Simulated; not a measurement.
## Single-point calculation, with input and output: Zr16SO31 (part 1 of 2)

- system: Zr16SO31 (defect cell, 48 atoms in the cell)
- method: DFT PBE, scalar-relativistic, plane waves, PAW, spin-polarised

The structure derives from an entry of the Crystallography Open Database.

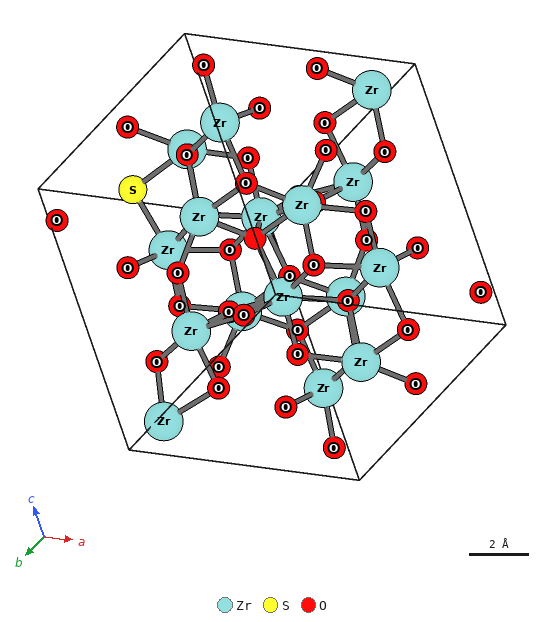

**Figure 1.** The structure as given in the input (ball-and-stick view of the cell of the calculation, seen at an oblique angle).

### The input
```yaml
crystal:
  lattice:
    - [4.300938, -5.2023, 5.255159]
    - [-4.300938, -5.2023, -5.255159]
    - [5.996462, 5.2023, -5.255159]
  atoms:
    - { symbol: Zr, position: [0.0879453575, 0.8735560053, 0.0444274561] }
    - { symbol: Zr, position: [0.120800277, 0.3760425094, 0.5365006169] }
    - { symbol: Zr, position: [0.6197025511, 0.3692673254, 0.0334570486] }
    - { symbol: Zr, position: [0.6217975272, 0.8754272754, 0.5295194379] }
    - { symbol: Zr, position: [0.5882333428, 0.5819955122, 0.7116784527] }
    - { symbol: Zr, position: [0.5989830499, 0.0901307113, 0.2266099359] }
    - { symbol: Zr, position: [0.0963034154, 0.083640677, 0.7203062865] }
    - { symbol: Zr, position: [0.0918256931, 0.5835168344, 0.2183948121] }
    - { symbol: Zr, position: [0.3823147463, 0.1316292954, 0.4658984362] }
    - { symbol: Zr, position: [0.3865928437, 0.6120771381, 0.9657841326] }
    - { symbol: Zr, position: [0.8854130518, 0.6234531285, 0.4668337005] }
    - { symbol: Zr, position: [0.8826541444, 0.131548883, 0.9651859075] }
    - { symbol: Zr, position: [0.9127252975, 0.4181329568, 0.7858330558] }
    - { symbol: Zr, position: [0.9064699511, 0.9163693318, 0.2924539906] }
    - { symbol: Zr, position: [0.4178926215, 0.9145430865, 0.7633410915] }
    - { symbol: Zr, position: [0.409213841, 0.4146332779, 0.2855533015] }
    - { symbol: S, position: [0.3136600607, 0.8725228823, 0.9578147822] }
    - { symbol: O, position: [0.3444611765, 0.381436797, 0.4828771064] }
    - { symbol: O, position: [0.8440655444, 0.3799908778, 0.9831727796] }
    - { symbol: O, position: [0.8488324173, 0.881879161, 0.4877660115] }
    - { symbol: O, position: [0.142690823, 0.863902369, 0.2744605881] }
    - { symbol: O, position: [0.149897446, 0.3613530256, 0.7683175471] }
    - { symbol: O, position: [0.6496366139, 0.359397812, 0.2666877463] }
    - { symbol: O, position: [0.6522044562, 0.8615819714, 0.7603082857] }
    - { symbol: O, position: [0.1575281972, 0.1243863579, 0.5188832605] }
    - { symbol: O, position: [0.1502198302, 0.6108701901, 0.0228799752] }
    - { symbol: O, position: [0.6562647937, 0.6175617326, 0.5134685982] }
    - { symbol: O, position: [0.6545778875, 0.1160450346, 0.0112850207] }
    - { symbol: O, position: [0.3526023928, 0.1436401059, 0.2398380304] }
    - { symbol: O, position: [0.3597434479, 0.6355262219, 0.7275054004] }
    - { symbol: O, position: [0.850788897, 0.6362023031, 0.2334568435] }
    - { symbol: O, position: [0.8541908244, 0.1425732224, 0.7319834881] }
    - { symbol: O, position: [0.8604358526, 0.6576599745, 0.8670123554] }
    - { symbol: O, position: [0.8683136632, 0.1618288755, 0.3763605148] }
    - { symbol: O, position: [0.371039807, 0.1616244281, 0.8536141923] }
    - { symbol: O, position: [0.3675924155, 0.663117946, 0.3717925258] }
    - { symbol: O, position: [0.5495209586, 0.4999981236, 0.8849977756] }
    - { symbol: O, position: [0.5416840236, -0.0008993586, 0.3810180215] }
    - { symbol: O, position: [0.0421200221, 0.0061342007, 0.8878803215] }
    - { symbol: O, position: [0.0402357678, 0.492681189, 0.3809317905] }
    - { symbol: O, position: [0.6354047309, 0.3419515354, 0.6309056017] }
    - { symbol: O, position: [0.6324451615, 0.8365760003, 0.1407083025] }
    - { symbol: O, position: [0.1371358787, 0.8395210109, 0.6187499507] }
    - { symbol: O, position: [0.1333587453, 0.3393686315, 0.1385960832] }
    - { symbol: O, position: [0.9605799537, 0.5038852487, 0.6203762206] }
    - { symbol: O, position: [0.9426367975, 1.0054630996, 0.1217060718] }
    - { symbol: O, position: [0.4692267043, 1.0110532133, 0.6134916044] }
    - { symbol: O, position: [0.4533901589, 0.489844501, 0.115179859] }
magnetization:
  spin_polarized: true
basis:
  ecutwfc: 420
  fft_grid_basis: typed
kpoints:
  mp_grid: { grid: [2, 2, 2] }
hamiltonian:
  xc: pbe
  pseudopotentials: { kind: paw }
scf:
  occupations: { method: gaussian, width: 0.05 }
  n_extra_bands: 18
output:
  forces: true
  stress: false
  eigenvalues: true
  bader: false
  write_density: false
  volumetric_format: npy
  populations: true
  band_densities: [{ e_range: [-2.23, -1.62] }, { e_range: [1.62, 2.23] }]
  dos:
    e_range: [-30, 8]
    de: 0.02
    method: { smearing: { sigma: 0.03, scheme: gaussian } }
    projected: { site_lists: { O: [O], S: [S], Zr: [Zr] } }
checkpoint:
  read: start.run
  write: ck
  compress: false
  write_wavefunctions: false
  write_every: 100000
```

Hardware: 4 threads of AMD EPYC (Zen 5), 64 GiB of memory available, shared host.

Command:
```bash
dft run input.yaml --threads 4 --pin off --max-ram 10240MiB --backend cpu --events-out ev --progress --plain --runs-dir out
```

### Log
```
Warning: checkpoint.read: spin seed differs: saved 980d0daa74b8…, current 083a080d8c0e…; the loaded state replaces the seed-built initial guess (but the starting_ns of a DFT+U solve that opens without the state's occupation matrices), so the run may converge into the producing seed's basin, or, where the symmetry group that follows from this deck's starting moments and starting_ns does not hold the saved magnetisation, lose that magnetisation at its first build. Where atoms have moved since the state was saved, this difference can also decide whether moments are moved with them. A self-consistent run of this deck without the state starts from its starting moments and, under a DFT+U term, its starting_ns
scf.n_extra_bands = 18 over 192 filled bands (N_el = 384.0): the run solves 210 bands
Engine: dft, x86_64-unknown-linux-gnu
Pseudopotentials: kind: paw
Pseudopotential: Zr, paw, valence charge 12, recommended cutoff 420 eV (normal), Zr.paw
Pseudopotential: S, paw, valence charge 6, recommended cutoff 420 eV (normal), S.paw
Pseudopotential: O, paw, valence charge 6, recommended cutoff 420 eV (normal), O.paw
Functional definition: PBE
  parameter kappa = 0.804
  parameter beta = 0.06672455060314922
  exchange = pbe_x(kappa = kappa, mu = beta*pi^2/3)
  correlation = pbe_c(beta = beta)
Crystal: 48 atoms, lattice volume = 563.039 Å³
Basis set: ecut = 420 eV, 11017 PW (Γ), exchange–correlation on 120×120×128 points (8 copies of the dense FFT grid, shifted against one another)
Bands: 210, of which v1, the nominal top of the filled ones, is band 192 counted from 1 (191 counted from 0)
Symmetry: 1 space group operations
Space group: P1 (ITA 1), of the structure as read, at distance tolerance 8.3e-5 Å
k-points: 8
Non-local potential: Zr, projectors of the file, l = 0: 3, l = 1: 2, l = 2: 2, l = 3: 2
Non-local potential: S, projectors of the file, l = 0: 2, l = 1: 2, l = 2: 2
Non-local potential: O, projectors of the file, l = 0: 2, l = 1: 2, l = 2: 1
PAW form: soft (Blöchl's): semilocal exchange-correlation on the pseudo side does not see the compensation charge
PAW one-centre angular grid: Zr, 590 points (default); XC on 64 Gauss nodes
PAW one-centre angular grid: S, 110 points (default); XC on 64 Gauss nodes
PAW one-centre angular grid: O, 110 points (default); XC on 64 Gauss nodes
Initial density: read from a saved state, or passed on in memory by an earlier SCF of this step, an earlier step, the calling program or the single point that the run made first
Stability of the state it starts from, as read at its close in the collinear treatment: not read negative (Ritz values of 1 − χ₀K, real part plus size of imaginary part, from 0.94 to 0.95, by its mixing steps under no symmetry); its run was given moments
Initial wavefunctions: pseudopotential atomic-orbital guess
Functional: x = pbe(κ = 0.804, μ = 0.2195149727645171), c = pbe(β = 0.06672455060314922)
iter 1 solved again at ethr=1.01e-8 eV; its pass at ethr=3.10e-3 eV (dr2=3.89e-5 eV) is discarded
SCF iter   1: F=—  HF=-85515.994226 eV  |F-HF|=—  |Δ(HF+E_count)|=         —  Δρ=1.43e-6 (↑1.43e-6 ↓1.43e-6)  dr2=4.08e-8  dr2_m=9.25e-13  M=0.000 μB ∫|m|=0.000 μB  β_m=0.30  ethr=1.01e-8  ⟨swp⟩=4.8  Hψ=24810  notcnv=0
preconditioner: auto → Resta (q_TF=auto, 2.560 Å⁻¹)  ε∞=4.5  [insulator: Δε(μ)=3.267 eV  Ē_g=15.745 eV  σ=0.050 eV  W_gap=1.00  n_scr=160 (ndim 8)  ℏωp=29.4 eV  f_vac=0.021  D(μ)=0.00/eV (n_scr^D=0)  ε∞_Penn≈4.5]
spin=Collinear: Resta preconditioning applied to the charge; magnetization (m = ρ↑ − ρ↓) channel mixes plain (no charge-response kernel on spin).
SCF iter   2: F=-85515.994223 eV  HF=-85515.994223 eV  |F-HF|=5.27e-9  |Δ(HF+E_count)|=   2.69e-6  Δρ=5.87e-7 (↑5.87e-7 ↓5.84e-7)  dr2=8.02e-9  dr2_m=5.12e-13  M=0.000 μB ∫|m|=0.000 μB  ethr=1.06e-11  ⟨swp⟩=9.1  Hψ=11132  notcnv=0
SCF 1 converged in 2 iterations: F = -85515.994223 eV  dr2 = 8.02e-9
  greatest PAW one-centre occupation: 0.995 electrons in one spin orbital (limit 2), on the Zr atom at site 0 (counted from 0), in its partial waves of l = 0
NSCF: frozen V_eff on 8 k-points
SCF converged after 2 iterations
Magnetization: 0.0000 μB (192.0000 up, 192.0000 down)
Absolute magnetization: 0.0000 μB (∫|ρ↑−ρ↓|, with the PAW one-centre terms)
Spin contamination: 0.0000 ħ² per cell (⟨S²⟩ above its minimum at these occupations)
Per-site moments (μB) at R_I (Å): [(1.1463570801675188e-8, 0.8161416389863961), (-5.289197960313812e-9, 0.8467697505694088), (-6.3603667237317926e-9, 0.8428941077362608), (-4.2806291817476655e-9, 0.8458635362754388), (-7.641211934580719e-9, 0.846074230375149), (1.1726707799490754e-8, 0.8280444457439222), (-7.083776563771337e-9, 0.8374924778255644), (-2.621016315159385e-9, 0.8498153785307916), (-5.190777520622702e-9, 0.8400725576272041), (1.049187387648043e-8, 0.8351515199470165), (-4.479602901896912e-9, 0.8452452391353575), (-5.0783165733707094e-9, 0.8422905755514425), (-4.88671736372206e-9, 0.845806997259797), (-7.67253320098023e-9, 0.8454822448367942), (1.0370941075138346e-8, 0.8141402225366691), (-4.762912545454295e-9, 0.8395976923163272), (-1.5916178070646186e-9, 0.9711049808366128), (7.814648465630645e-9, 0.8832782460716088), (4.880509913850131e-9, 0.8758939156519563), (6.048661825683532e-9, 0.8690503414339006), (-2.4294024534034663e-9, 0.8679045490090609), (2.306215309087145e-9, 0.8918199788522813), (-4.8134248239283685e-9, 0.8708986817202898), (-2.291884997524613e-9, 0.8924922421236396), (5.595548368919807e-9, 0.8848542091487254), (-2.6768271166684223e-9, 0.8881669989610574), (4.931920380150487e-9, 0.8868351852512589), (-2.471570055478586e-9, 0.877542650008484), (9.62561582809272e-10, 0.8690559098052588), (-1.9718853044406013e-9, 0.8928604035810808), (6.016240628906455e-9, 0.8912209364213383), (8.6253335362484e-9, 0.877429527154938), (-5.4295673167042175e-9, 0.8161416389863961), (-7.386282516003612e-9, 0.8361592157016706), (6.425683595262082e-9, 0.8374924778255644), (2.43113612519131e-9, 0.8472765168921794), (2.1813518698266173e-11, 0.8562235198209838), (-2.9654143337384983e-9, 0.8280444457439222), (5.091832601184957e-9, 0.8473694403762588), (2.924133067068686e-9, 0.8467697505694088), (5.545180947654823e-9, 0.8453184599194824), (4.056681772762017e-9, 0.8454822448367942), (6.4733313545684474e-9, 0.8460162811514398), (5.116399680846732e-9, 0.8422905755514425), (5.091171820859148e-9, 0.8452452391353575), (-4.257625154556385e-9, 0.8478162088081087), (-9.221564908928207e-9, 0.8141402225366691), (-8.412795582328873e-9, 0.8351515199470165)]
Free energy (F): -85515.994223 eV
Harris-Foulkes:  -85515.994223 eV  (|F-HF|=5.27e-9)
Internal energy: -85515.994223 eV  (E = F + TS)
E sigma→0 (E₀):  -85515.994223 eV
Fermi energy:    12.714504 eV
--- Per-component energies (eV) ---
  E_band       = -1359.104657
  E_kinetic    = 10963.294782
  E_local      = -20094.053603  (includes V_loc(G=0)·N_el)
  E_nonlocal   = 2726.879639
  E_hartree    = 6771.966159
  E_xc         = -5020.319576
  E_vxc        = -6125.599796  (∫ρ·V_xc dr)
  E_paw        = -52748.285480  (= ΣΔE_a)
  E_vpaw       = -2373.634991  (= ΣTr[D̂ρ^β])
  E_aug_tail   = 0.077247  (compensation charges beyond the density's cutoff)
  E_ewald      = -28115.553392
  E_smearing   = -0.000000  (= −TS)
  E_closure    = -0.000000  (closes the sum)
  Σ components = -85515.994223   (vs F -85515.994223, Δ=0.00e0)
--- Forces (eV/Å), atoms counted from 1 ---
  atom   1  Zr    -0.00087760     0.00298512     0.00382295
  atom   2  Zr     0.00401875    -0.02646765     0.00163812
  atom   3  Zr    -0.00585864     0.00221299     0.00908595
  atom   4  Zr    -0.00549581     0.01210860    -0.00189556
  atom   5  Zr    -0.00240235    -0.00166119    -0.01174225
  atom   6  Zr    -0.00971597     0.00292816    -0.00359899
  atom   7  Zr     0.01495115    -0.00355494     0.00045711
  atom   8  Zr     0.01062939    -0.00635840     0.01002082
  atom   9  Zr     0.01020729    -0.00514681     0.00939958
  atom  10  Zr     0.00823984    -0.00816521     0.01240970
  atom  11  Zr    -0.00674595     0.00175082    -0.00126711
  atom  12  Zr    -0.00649386     0.00067884    -0.00225614
  atom  13  Zr    -0.00051238     0.01078231    -0.01508410
  atom  14  Zr    -0.00414818     0.00755399    -0.00186729
  atom  15  Zr     0.00907590    -0.01097246     0.01135342
  atom  16  Zr    -0.00269970     0.00122820    -0.00632990
  atom  17  S     -0.00239178    -0.00191959     0.00133041
  atom  18  O      0.00243733     0.00399009    -0.00240084
  atom  19  O     -0.00415263    -0.00171593     0.00376839
  atom  20  O     -0.00019404    -0.00739944     0.00153774
  atom  21  O     -0.00447494    -0.00125980    -0.00550826
  atom  22  O     -0.00004067     0.00052005     0.00096422
  atom  23  O      0.00389099     0.00397911     0.00307867
  atom  24  O      0.00313878    -0.00012827     0.00407975
  atom  25  O     -0.00338005     0.00353966    -0.00244120
  atom  26  O     -0.00321175     0.00515015     0.00279400
  atom  27  O      0.00397018     0.00085681     0.00236895
  atom  28  O      0.00469336    -0.00187951    -0.00037139
  atom  29  O     -0.00201212     0.00211810    -0.00163519
  atom  30  O     -0.00338775     0.00987308     0.00530465
  atom  31  O      0.00335941    -0.00453150    -0.00781397
  atom  32  O      0.00087325    -0.00346029    -0.00119324
  atom  33  O      0.00063270    -0.00379717    -0.00243689
  atom  34  O     -0.00161686     0.00960826     0.00011344
  atom  35  O     -0.01116739     0.00729924    -0.00656049
  atom  36  O     -0.00333867     0.00491836     0.00161072
  atom  37  O     -0.00673886     0.00354094    -0.00014562
  atom  38  O      0.00420284    -0.00133313    -0.00150842
  atom  39  O     -0.00693303     0.00046948     0.00929020
  atom  40  O      0.01166352     0.01226116    -0.00122932
  atom  41  O      0.00641232    -0.00744515     0.00186362
  atom  42  O      0.01549721    -0.00244765     0.00409252
  atom  43  O     -0.00388357     0.00451100    -0.01628725
  atom  44  O     -0.00021515    -0.00341834     0.00094782
  atom  45  O     -0.00176308    -0.00346530     0.00346033
  atom  46  O      0.00348512     0.00064041    -0.00355212
  atom  47  O     -0.00790760    -0.00229202    -0.00496568
  atom  48  O     -0.00960512    -0.00668787    -0.00269249
  max |Σ_I F_I| component: 1.39e-5 eV/Å
--- Band table (eV; the first three rows and the last of 16) ---
```

Run time: the run behind this (48 atoms in its input, 2 SCF iterations) took 97 s of wall time on 4 threads of AMD EPYC 9R45 (Zen 5). The machine was shared, and the program was a development build.
